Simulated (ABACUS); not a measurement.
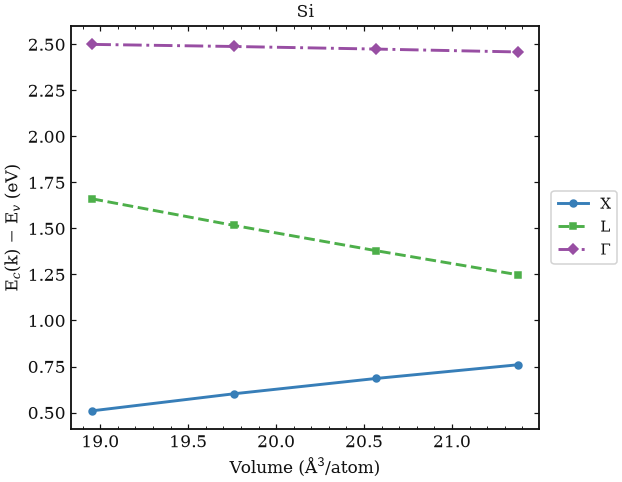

Lowest conduction level at each named k point, counted from the valence-band top at Γ.

System: diamond-type Si, space group Fd-3m (No. 227), 2 atoms in the primitive cell. The cell is scaled uniformly. Level of theory: AM05, PseudoDojo NC SR 0.4.1 PBEsol standard, no spin polarisation, no spin-orbit coupling, 6×6×6 k mesh, 490 eV cutoff, Fermi-Dirac smearing of 0.05 eV; code ABACUS 3.10.1.

> How does each level move from 18.95 Å³/atom to 21.37 Å³/atom?

X rises by 0.25 eV, L falls by 0.41 eV and Γ falls by 0.04 eV.

> Which of these conduction levels is lowest, and does that change?

The lowest is the one at X, over the whole range, so among these points the gap stays indirect.

> What are the deformation potentials dE/d ln V?

Straight lines against ln V have slopes of +2.1 eV at X, −3.4 eV at L and −0.3 eV at Γ.

The values:
| volume | X (eV) | L (eV) | Γ (eV) |
| --- | --- | --- | --- |
| 18.95 Å³/atom | 0.51 | 1.66 | 2.50 |
| 19.76 Å³/atom | 0.60 | 1.52 | 2.49 |
| 20.57 Å³/atom | 0.69 | 1.38 | 2.47 |
| 21.37 Å³/atom | 0.76 | 1.25 | 2.46 |

The potentials were made for another functional. LDA, GGA and most meta-GGA functionals understate gaps.

Run times: 4 timed runs behind this (AM05 equation of state; inputs of 2 atoms) needed 1.8 to 2.2 s of wall time each, on 4 MPI ranks of Intel Xeon Platinum 8488C (Sapphire Rapids). The hosts were shared with other jobs, which can slow a run.
